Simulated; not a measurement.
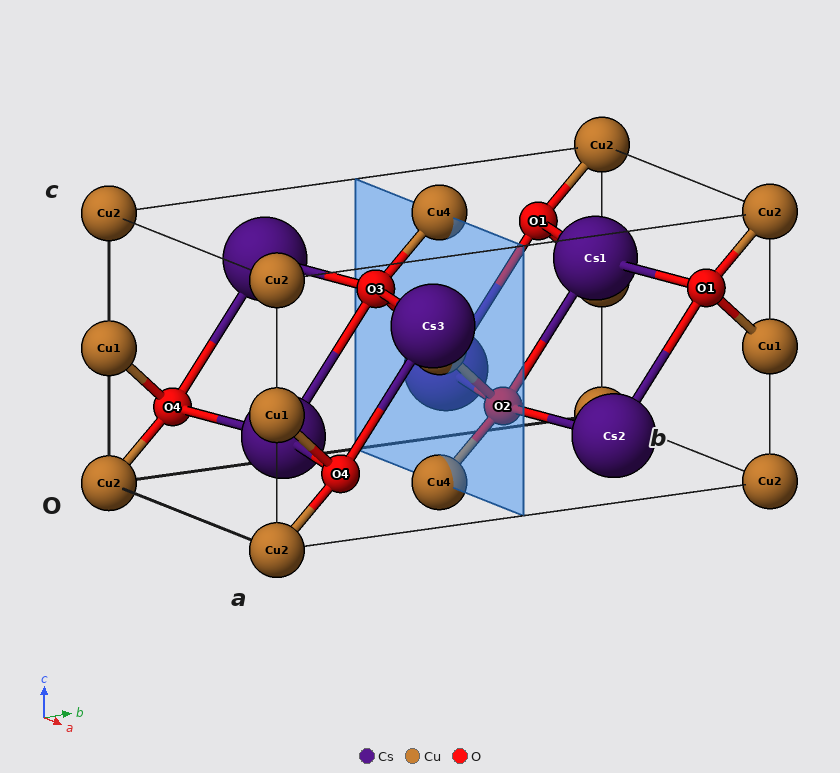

For CsCuO, coordinates from a relaxation at fixed volume with DFT PBE, scalar-relativistic, plane waves, PAW: the shaded plane is a symmetry element of the crystal. The drawing is computed from the coordinates (standard cell, symmetry found to 0.002 Å).

a = 5.957 Å, b = 10.344 Å, c = 5.014 Å, α = 90.00°, β = 90.00°, γ = 90.00°.

```json
{"atom": "Cs1", "x": "0.5000", "y": "0.8165", "z": "0.7500"}
{"atom": "Cs2", "x": "0.0000", "y": "0.6835", "z": "0.2500"}
{"atom": "Cu1", "x": "0.0000", "y": "0.0000", "z": "0.5000"}
{"atom": "Cu2", "x": "0.0000", "y": "0.0000", "z": "0.0000"}
{"atom": "O1", "x": "0.0000", "y": "0.8709", "z": "0.7500"}
{"atom": "O2", "x": "0.5000", "y": "0.6291", "z": "0.2500"}
{"atom": "Cs3", "x": "0.0000", "y": "0.3165", "z": "0.7500"}
{"atom": "Cs4", "x": "0.5000", "y": "0.1835", "z": "0.2500"}
{"atom": "Cu3", "x": "0.5000", "y": "0.5000", "z": "0.5000"}
{"atom": "Cu4", "x": "0.5000", "y": "0.5000", "z": "0.0000"}
{"atom": "O3", "x": "0.5000", "y": "0.3709", "z": "0.7500"}
{"atom": "O4", "x": "0.0000", "y": "0.1291", "z": "0.2500"}
```

Is it a mirror or a glide plane, and what is the operation?

It is a glide plane with glide vector (0, 0, 1/2), parallel to (0 1 0), through (1/2, 1/2, 1/2): x, y, z → x, −y+1, z+1/2.

Onto which atom does it carry each atom (up to whole multiples of a, b and c)?

Cs1 → Cs4, Cs2 → Cs3, Cu1 → Cu2, Cu2 → Cu1, O1 → O4, O2 → O3, Cs3 → Cs2, Cs4 → Cs1, Cu3 → Cu4, Cu4 → Cu3, O3 → O2, O4 → O1.

What is the crystal's space group?

No. 63, Cmcm.

The PBE fixed-volume relaxation behind this (6 atoms in its input) took 1.7 min (wall time) on one thread (processor not recorded). Launch command: `dft run input.yaml --threads 1 --pin off --max-ram 2560MiB --backend cpu --events-out ev --progress --plain --runs-dir out`. The program was a development build.
